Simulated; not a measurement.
System: MoIr, space group Pmma (No. 51).

The cell holds 4 atoms.

How it was computed, with an electronic-structure code: volume and cell lengths of one structure relaxed by several density functionals; plane waves with PAW datasets, Γ-centred k mesh. All runs: no spin polarisation.

occupations Gaussian; smearing width 0.1 eV.

The space group named is that of the starting cell.

Predict the volume by functional. The cases: LDA; PBE+D3(BJ); PBE.

LDA gives 14.289 Å³/atom, PBE+D3(BJ) 14.582 Å³/atom and PBE 14.962 Å³/atom.

| functional | volume (Å³/atom) |
| --- | --- |
| LDA | 14.289 |
| PBE+D3(BJ) | 14.582 |
| PBE | 14.962 |

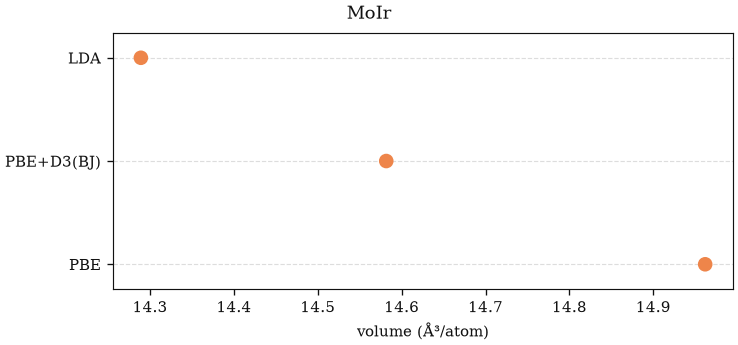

Time and hardware: 3 of the runs behind this took 2.7 to 8.7 min of wall time each, on one thread of Intel Xeon at 2.5 GHz (Skylake/Cascade Lake), where recorded. Some shared hosts; development build.
